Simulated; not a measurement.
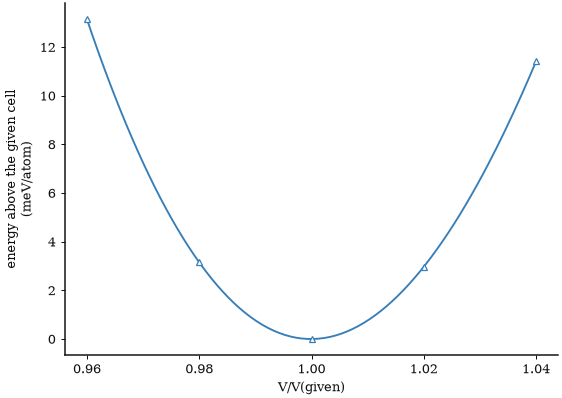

The plot gives the computed energy above the given cell against V/V(given) for TaSb₂, space group C2/m (No. 12).

Cell as given: a = 5.443 Å, b = 5.443 Å, c = 8.301 Å, α = 118.54°, β = 118.54°, γ = 39.12°; 6 atoms.

Computed with an electronic-structure code: plane-wave density functional theory, PAW datasets, Gaussian smearing 0.05 eV: equation of state, the given zero-pressure cell scaled in volume with shape and atoms relaxed (as far as symmetry leaves them free). Level: PBE with D4, no spin polarisation. The state reached is without moments.

- exact exchange fraction: 0
- fraction rule: fixed
- exchange screening: 0 1/Å
- wave cutoff: 420 eV
- k mesh: 8×8×4

V(given) is 22.29 Å³/atom.

Where is the energy above the given cell lowest, and are there other minima?

Answer. The lowest computed point is at V/V(given) 1.00 (0.00 meV/atom), and no other minimum shows.

What does the calculation give for the bulk modulus?

Answer. 110 GPa.

What does the calculation give for the bulk modulus pressure slope?

Answer. 4.58.

What does the calculation give for the gap on the k mesh?

Answer. 0 eV.

Caveats: no spin-orbit coupling, which matters for these elements.

Time and hardware: 5 of the runs behind this (inputs of 6 atoms) took 30 to 35 s of wall time each (median 33 s), on 4 threads of Arm Neoverse V1. Launch command: `dft run input.yaml --threads 4 --pin off --max-ram 8192MiB --backend cpu --events-out ev --progress --plain --runs-dir out`. The hosts were shared, and the program was a development build.
